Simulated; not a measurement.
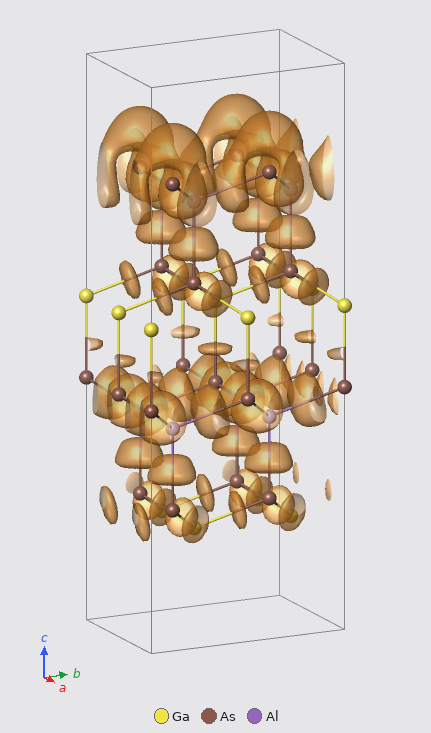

Figure. AlGaAs₂ (slab). Isosurface of the electron localisation function at 0.7 (orange), seen slightly off an axis. Only the valence region is drawn (cores and ρ < 0.01 e/Å³ removed). Sticks mark near contacts.

Not relaxed (largest force 0.6 eV/Å).

Computed with DFT PBEsol, scalar-relativistic, plane waves, PAW.

Core electrons are frozen (PAW), and the valence fields are smoothed inside the atomic spheres.

```yaml
crystal:
  lattice:
    - [4.00854, 0.00000, 0.00000]
    - [-2.00427, 3.47150, 0.00000]
    - [0.00000, 0.00000, 25.63528]
  atoms:
    - { symbol: Ga, position: [0.33333, 0.66667, 0.29257] }
    - { symbol: As, position: [0.66667, 0.33333, 0.32458] }
    - { symbol: Al, position: [0.66667, 0.33333, 0.42049] }
    - { symbol: As, position: [0.00000, 0.00000, 0.45215] }
    - { symbol: Ga, position: [0.00000, 0.00000, 0.54785] }
    - { symbol: As, position: [0.33333, 0.66667, 0.57986] }
    - { symbol: Al, position: [0.33333, 0.66667, 0.67577] }
    - { symbol: As, position: [0.66667, 0.33333, 0.70743] }
```

Describe the localisation domains.

At this value the surface marks out five regions between bonded Al–As atoms, seven regions between bonded As–Ga atoms and one region on As in which the atom's valence shell and bonds are merged, counted in one cell of 8 atoms. Counts are for one cell; the picture repeats the cell along the surface.

Values along some short contacts:
Al–As (2.45 Å): the ELF peaks at about 0.90 between the atoms. Ga–As (2.45 Å): the ELF peaks at about 0.75 between the atoms.

Does the calculation make it a metal, or give it a gap?

It is metallic or semimetallic at this level of theory: no gap opens.

Cost: the PBEsol single point behind this (8 atoms in its input) took 30 s of wall time on one thread of Arm Neoverse V2, with a peak memory of 0.58 GiB. Launch command: `dft run input.yaml --threads 1 --pin off --max-ram 2560MiB --backend cpu --events-out ev --progress --plain --runs-dir out`. The host was shared, so the time is rough. The program was a development build.
